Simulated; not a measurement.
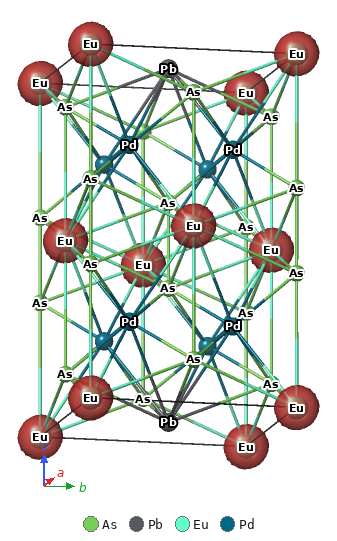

Eu₃As₈Pd₈Pb (cell with a defect). Isosurface of the magnetisation density (up minus down) at +1.5 e/Å³ (red), seen at an oblique angle. Sticks mark near contacts.

No Hubbard U on the f states and no spin–orbit coupling; spin-polarised.

The calculation used DFT PBEsol, scalar-relativistic, plane waves, PAW.

```xyz
20
Lattice="-1.6440 4.2686 3.9394 -1.6440 -4.2686 3.9394 9.4644 0.0000 3.9500" Properties=species:S:1:pos:R:3 pbc="T T T"
As    5.8586    0.0000    2.4600
As    4.2210    0.0000    6.4021
As    0.3234    2.1343    2.4626
As    0.3234   -2.1343    2.4626
As    3.5768    0.0000    1.5073
As    1.9264    0.0000    5.4441
As    7.4680    2.1343    5.4441
As    7.4680   -2.1343    5.4441
Pb    7.8060    0.0000    7.8981
Eu    9.4499    0.0000    3.9587
Eu    3.8957   -2.1343    3.9534
Eu    3.8957    2.1343    3.9534
Pd    1.5344    0.0000    2.9579
Pd   -0.1164    0.0000    6.9141
Pd    5.4387    2.1433    6.9100
Pd    5.4387   -2.1433    6.9100
Pd    4.6130    0.0000    8.8883
Pd    6.2639    0.0000    4.9321
Pd    0.7087   -2.1434    4.9362
Pd    0.7087    2.1434    4.9362
```

### Describe the spin distribution.

The largest spin moments sit on Eu: +6.7 μB (×3) in one cell of 20 atoms: parallel moments (a ferromagnetic arrangement) in this solution. The cell of the calculation (20 atoms) carries 20.2 μB of net spin moment.

The PBEsol relaxation behind this (20 atoms in its input) took 51 s of wall time on 8 threads of Intel Xeon 6975P-C (Granite Rapids), with a peak memory of 3.6 GiB. Launch command: `dft run input.yaml --threads 8 --pin off --max-ram 14336MiB --backend cpu --events-out ev --progress --plain --runs-dir out`. The host was shared, and the program was a development build.
